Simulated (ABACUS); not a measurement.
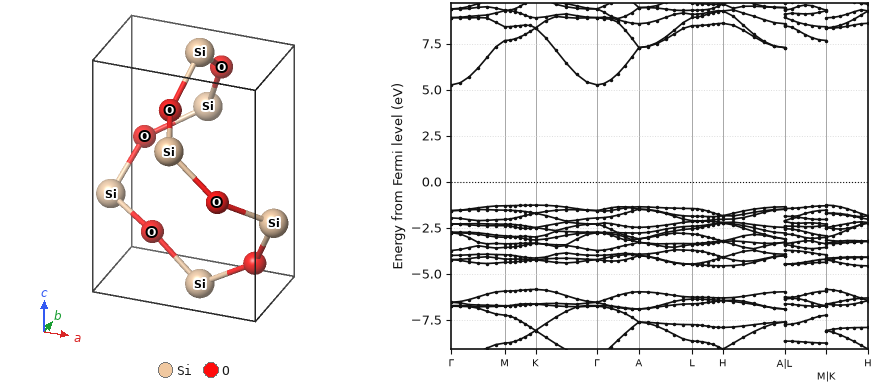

Band structure, beside the structure. Energies are counted from the Fermi level. The path has few k points, so lines between them are rough.

This input was run:

INPUT:
```
INPUT_PARAMETERS
suffix              SiO2
calculation         nscf
basis_type          pw
pseudo_dir          ./
symmetry            -1
dft_functional      MGGA_X_R2SCAN+MGGA_C_R2SCAN
ecutwfc             97.0
pseudo_rcut         7
nspin               1
nbands              35
ks_solver           dav
smearing_method     fd
smearing_sigma      0.00367493
scf_thr             1e-08
scf_nmax            100
mixing_type         broyden
mixing_beta         0.7
mixing_tau          1
init_chg            file
pw_diag_thr         1e-07
out_band            1
kpar                4
```

STRU:
```
ATOMIC_SPECIES
Si 28.0850 Si_ONCV_PBE-1.2.upf
O 15.9990 O_ONCV_PBE-1.2.upf

LATTICE_CONSTANT
1.8897261246

LATTICE_VECTORS
4.9165578100 0.0000000000 0.0000000000
-2.4582789050 4.2578639626 0.0000000000
0.0000000000 0.0000000000 5.4316252500

ATOMIC_POSITIONS
Direct

Si
0.0
3
0.4687982300 0.0000000000 0.6666666667 1 1 1
0.5312017700 0.5312017700 0.0000000000 1 1 1
0.0000000000 0.4687982300 0.3333333333 1 1 1

O
0.0
6
0.7314397900 0.1445383600 0.4521804000 1 1 1
0.8554616400 0.5869014300 0.1188470667 1 1 1
0.4130985700 0.2685602100 0.7855137333 1 1 1
0.2685602100 0.4130985700 0.2144862667 1 1 1
0.5869014300 0.8554616400 0.8811529333 1 1 1
0.1445383600 0.7314397900 0.5478196000 1 1 1
```

KPT:
```
K_POINTS
12
Line
0.00000000 0.00000000 0.00000000 6 // G
0.50000000 0.00000000 0.00000000 6 // M
0.33333333 0.33333333 0.00000000 6 // K
0.00000000 0.00000000 0.00000000 6 // G
0.00000000 0.00000000 0.50000000 6 // A
0.50000000 0.00000000 0.50000000 6 // L
0.33333333 0.33333333 0.50000000 6 // H
0.00000000 0.00000000 0.50000000 1 // A
0.50000000 0.00000000 0.50000000 6 // L
0.50000000 0.00000000 0.00000000 1 // M
0.33333333 0.33333333 0.00000000 6 // K
0.33333333 0.33333333 0.50000000 1 // H
```

System: SiO2, space group P3_221 (No. 154), 9 atoms in the cell.

Method: r2SCAN, SG15 ONCV 1.2 PBE, no spin polarisation, no spin-orbit coupling, 1320 eV cutoff, Fermi-Dirac smearing of 0.05 eV (ABACUS 3.10.1).

Is there a gap? Give its size, its kind and where the band edges lie.

An insulator. The gap along this path is 6.53 eV and indirect, from the valence-band top at K to the conduction-band bottom at Γ; the smallest direct gap is 6.82 eV, between Γ and A. At M the top valence band lies only 0.03 eV lower.

How many bands meet at the valence-band top?

The top valence level at K is a single band, not degenerate (spin aside).

What are the direct gaps at Γ, M and L?

The direct gaps are 6.83 eV at Γ, 8.97 eV at M and 9.93 eV at L.

The density is read from an earlier self-consistent run, whose mesh may be coarse. The potentials were made for another functional. LDA, GGA and most meta-GGA functionals understate gaps.

Run time: the ABACUS run behind this (9 atoms in its input, one SCF iteration) took 9.1 min (wall time) on 4 MPI ranks of Intel Xeon Platinum 8259CL (Skylake/Cascade Lake). The command was `OMP_NUM_THREADS=1 mpirun -np 4 abacus > log`. The host was shared with other jobs, which can slow a run.
